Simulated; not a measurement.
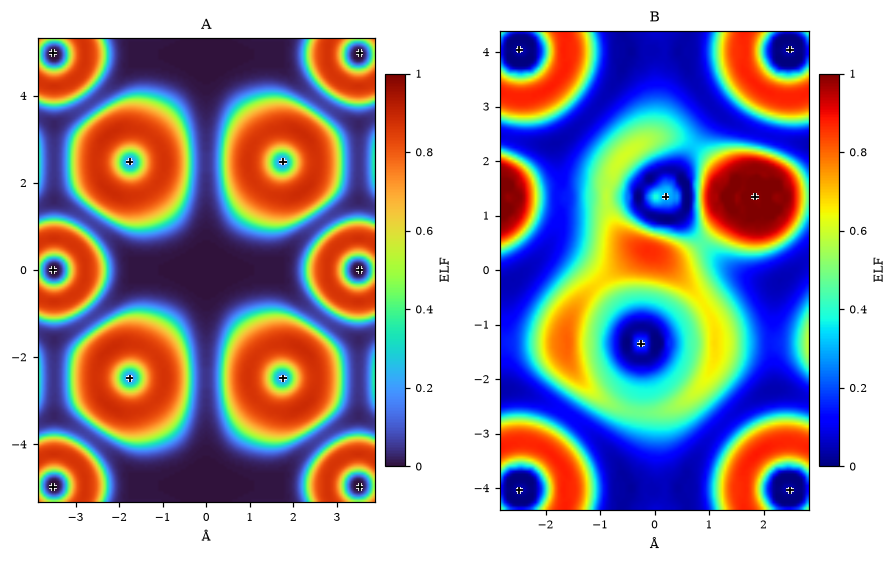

The electron localisation function of 2 systems, each on a plane through atoms (crosses mark nuclei in the plane).

The calculation used DFT PBE, scalar-relativistic, plane waves, PAW.

System 1: BaAlGeH, the (110) plane of the conventional cell. Space group P3m1; not relaxed (largest force 0.6 eV/Å); computed pressure about −4 GPa in this cell.

System 2: SrCl$_{2}$, the (110) plane of the conventional cell. Space group Fm-3m.

```cif
data_structure
_symmetry_space_group_name_H-M 'P 1'
_symmetry_Int_Tables_number 1
_cell_length_a 7.0385
_cell_length_b 7.0385
_cell_length_c 7.0385
_cell_angle_alpha 90.000
_cell_angle_beta 90.000
_cell_angle_gamma 90.000
_cell_volume 348.68
loop_
_atom_site_label
_atom_site_type_symbol
_atom_site_fract_x
_atom_site_fract_y
_atom_site_fract_z
_atom_site_occupancy
Sr1 Sr 0.00000 0.00000 0.00000 1
Sr2 Sr 0.50000 0.50000 0.00000 1
Sr3 Sr 0.50000 0.00000 0.50000 1
Sr4 Sr 0.00000 0.50000 0.50000 1
Cl1 Cl 0.25000 0.25000 0.25000 1
Cl2 Cl 0.75000 0.75000 0.25000 1
Cl3 Cl 0.75000 0.25000 0.75000 1
Cl4 Cl 0.25000 0.75000 0.75000 1
Cl5 Cl 0.75000 0.25000 0.25000 1
Cl6 Cl 0.25000 0.75000 0.25000 1
Cl7 Cl 0.25000 0.25000 0.75000 1
Cl8 Cl 0.75000 0.75000 0.75000 1
```

Q: Match each panel to its system.

A: Panel A is system 2, SrCl$_{2}$: the plane holds Sr and Cl. Sr–Cl (3.05 Å): the ELF peaks at about 0.90 in the valence shell of Cl, 0.8 Å from its nucleus, and drops to about 0.05 between the two atoms (an ionic contact with no shared pair). Panel B is system 1, BaAlGeH: the plane holds Ba, Al, Ge and H. Al–H (1.65 Å): the ELF climbs to about 1 towards the hydrogen.

Of two timed runs behind this (PBE single point; inputs of 3 to 4 atoms), the shorter needed 1.8 s of wall time and the longer 17 s, on one thread of Arm Neoverse V2. Launch command: `dft run input.yaml --threads 1 --pin off --max-ram 2048MiB --backend cpu --events-out ev --progress --plain --runs-dir out`. The hosts were shared, and the program was a development build.
